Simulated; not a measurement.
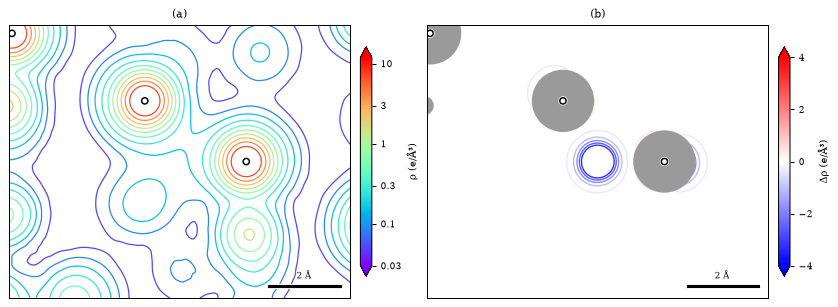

A point defect in SnO, in a 64-site supercell (relaxed): (a) valence pseudo-density and (b) its difference from the perfect crystal, on a plane through the defect site (centre) and two of its neighbours; periodic copies of the defect may show near the edges. Circles mark nuclei; grey discs cover the cores in (b).

Host space group Pmn2_1; k mesh 1×1×1 (Γ alone, too coarse to place levels well against the band edges), Gaussian smearing of 0.05 eV; spin-polarised. The host cell comes from a database of computed structures, not from a measurement. The defect started at one place with small seeded moments; other sites and spin states weren't tried.

The calculation used DFT PBE, scalar-relativistic, plane waves, PAW.

> Which defect is it: interstitial H, an oxygen vacancy or interstitial Li?

An oxygen vacancy: the site holds no atom, and the density that its bonds or shells gave is missing. Counted by group (filled d shells left out), the cell holds 6 valence electrons fewer than the perfect one, and no moment.

Timing: 3 timed runs behind this (inputs of 63 to 64 atoms) needed 5.8 s to 1.7 min of wall time each, on 8 threads of Arm Neoverse V1. Launch command: `dft run input.yaml --threads 8 --pin off --max-ram 16384MiB --backend cpu --events-out ev --progress --plain --runs-dir out`. The machines were shared with other jobs. The program was a development build.
